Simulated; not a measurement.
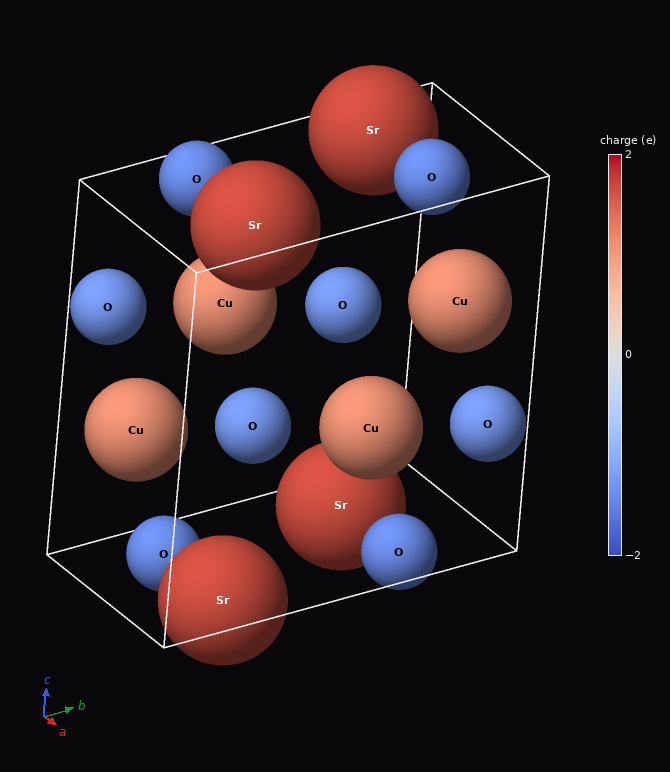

Spheres-only drawing of the structure, looking slightly off an axis. Lines trace the edges of the cell (the run's own, in a reduced setting). The atoms of this SrCu2O3 cell are coloured by their Bader charge.

Method used: DFT, PAW plane waves, r2SCAN. It ran with E_cut = 500 eV, k-points about 0.33 Å⁻¹ apart, Fermi-Dirac smearing of 0.1 eV, collinear spins. The state is antiferromagnetic.

> Interpret the colouring.

Most positive: Sr; most negative: O. Charges: about Sr +1.6 e; Cu +1.0 e; O -1.3 to -1.2 e.

The geometry is that of a structure as deposited in the Crystallography Open Database, scaled to 102.5 % of the listed volume, without relaxation. It was run through an electronic-structure code as a DFT input.

The run behind this (12 atoms in its input) took 2.6 min on 2 threads (processor not recorded). The program was a development build.
